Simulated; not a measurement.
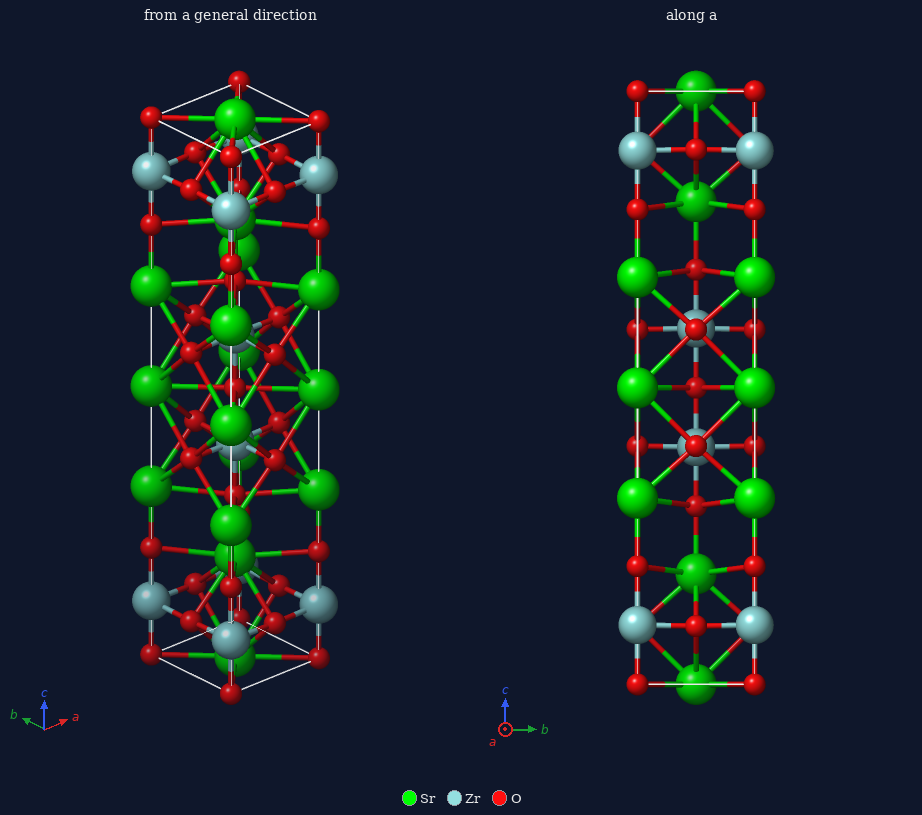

We look at a ball-and-stick model of the crystal from a general direction and along the a axis. One conventional unit cell is framed, with atoms on its boundary repeated.

Question: What ratio of elements does the structure have?

Answer: Sr3Zr2O7. The cell holds 6 Sr, 4 Zr, 14 O, counting shared atoms by their share.

Question: Give the crystal system and centring.

Answer: Body-centred tetragonal.

Question: What is the coordination of Zr?

Answer: Six O in an octahedral arrangement.

The structure comes from a structure listed in the Materials Project. Earlier steps of the study, as a rule a relaxation of our own, may have changed the cell and positions, so they can lie some per cent off the listed ones. The program was used for an electronic-structure calculation on it.

The HSE06 single point behind this (12 atoms in its input) needed 5.4 min on one NVIDIA H100 GPU, with 2 threads of AMD EPYC 7R13 (Zen 3). The host was shared, and the program was a development build.
